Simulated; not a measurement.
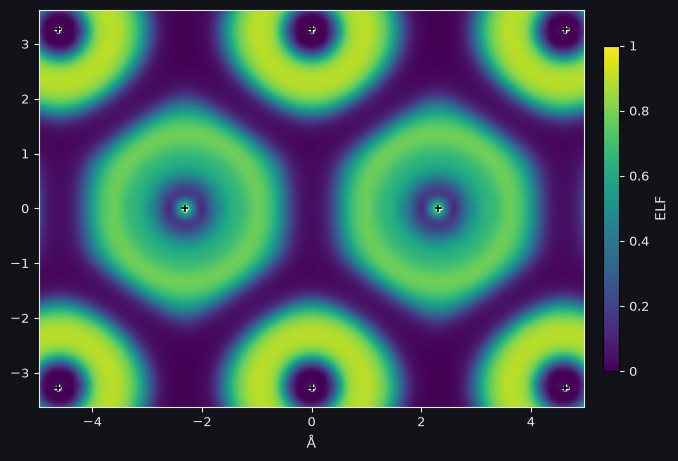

The ELF on a plane through atoms (crosses mark nuclei in the plane).

Theory: DFT, LDA, PAW with the program's default frozen-core files, scalar-relativistic.

Candidates:
A. InSb, a = 4.65 Å, b = 4.65 Å, c = 10.88 Å, α = 90.00°, β = 90.00°, γ = 120.00°. Space group R3m; changed on purpose from its base cell (equal xy, yz and zx shear strains of -3 %, PAW files); not relaxed (largest force 0.4 eV/Å).
B. CsI, a = 4.63 Å, b = 4.63 Å, c = 4.63 Å, α = 90.00°, β = 90.00°, γ = 90.00°. Space group Pm-3m.

> Which candidate gave the map?

Candidate B: CsI on the (11̄0) plane of the conventional cell, which holds Cs and I. Cs–I (4.01 Å): the ELF peaks at about 0.80 in the valence shell of I, 1.4 Å from its nucleus, and drops to about 0.05 between the two atoms; a closed-shell, largely ionic contact.

Timing: of two timed runs behind this (inputs of 2 atoms), the shorter took 7.7 s of wall time and the longer 17 s, on one thread of Arm Neoverse N1 or Arm Neoverse V2. The hosts were shared, so the times are rough. The program was a development build.
